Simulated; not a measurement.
The structure in question:

```yaml
crystal:
  lattice:
    - [3.23000, 0.00000, 0.00000]
    - [0.00000, 3.23000, 0.00000]
    - [0.00000, 0.00000, 3.16540]
  atoms:
    - { symbol: Hf, position: [0.00000, 0.00000, 0.00000] }
    - { symbol: Pt, position: [0.50000, 0.50000, 0.50000] }
```

Question: Say what kind of structure these coordinates give.

Answer: The solid is HfPt. Strictly the space group is P4/mmm (No. 123, within 0.01 Å). It is a distorted form of a primitive cubic structure, space group Pm-3m (No. 221) within 0.25 Å: caesium chloride (CsCl, B2) type. One cell contains 1 Hf, 1 Pt, 2 atoms in all.

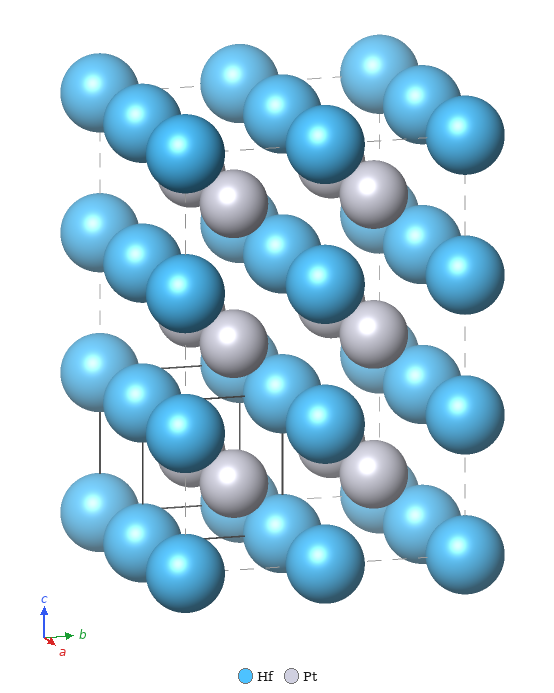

The crystal in a spheres-only representation, seen slightly off an axis. The unit cell (solid box) is repeated to 2×2×3 cells.

Starting structure: a structure as deposited in the Crystallography Open Database. The cell was then strained or its atoms displaced on purpose. A calculation with the program used it as input.

At this level of theory the cell isn't at rest (compressed, at 18 GPa), so its distances can differ from those at equilibrium, the more so the softer the solid.

Run time: the run behind this (2 atoms in its input) needed 42 s on one thread of Intel Xeon 6975P-C (Granite Rapids), with a peak memory of 0.72 GiB. Command: `dft run input.yaml --threads 1 --pin off --max-ram 3072MiB --backend cpu --events-out ev --progress --plain --runs-dir out`. The host was shared, and the program was a development build.
